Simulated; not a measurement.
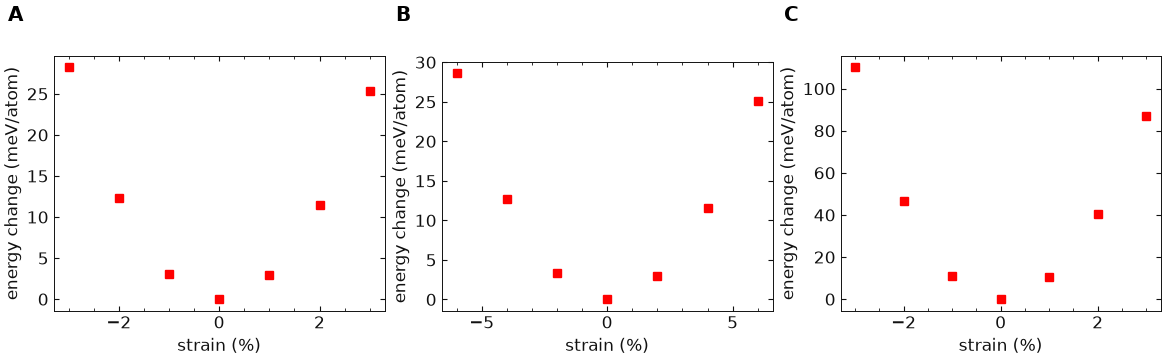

Each panel shows the energy change against strain for one of these solids: Al₂Ru, I4/mmm (No. 139), 13.7 Å³/atom, strain kind biaxial ab; Rh, P6_3/mmc (No. 194), 13.7 Å³/atom, strain kind isotropic; Ti, Fm-3m (No. 225), 17.4 Å³/atom, strain kind clamped c.

Method: energy, stress and cell of a relaxed crystal along a series of strains, atoms and what the cell freedom names relaxed within the symmetry; stress is positive in compression; plane waves with PAW datasets, Γ-centred k mesh; energies extrapolated to zero smearing. Level: r2SCAN, no spin polarisation.

> Which panel belongs to which solid?

A is Al₂Ru (energy change from 0.00 meV/atom to 28.21 meV/atom); B is Ti (energy change from 0.00 meV/atom to 28.60 meV/atom); C is Rh (energy change from 0 meV/atom to 110 meV/atom).

For Al₂Ru, limits of the calculation: a crossing between the sampled k points may be missed; the gap is small or closes, and spin-orbit coupling could change it.

Wall-clock times: r2SCAN single point (15 runs, 2 to 6 atoms), 11 s to 2 min each; r2SCAN cell relaxation (6 runs, 6 atoms), 2.6 to 3.3 min each. They ran on one thread of various AMD EPYC and Intel Xeon processors. This isn't a like-for-like benchmark. The hosts were shared with other jobs. The program was a development build.
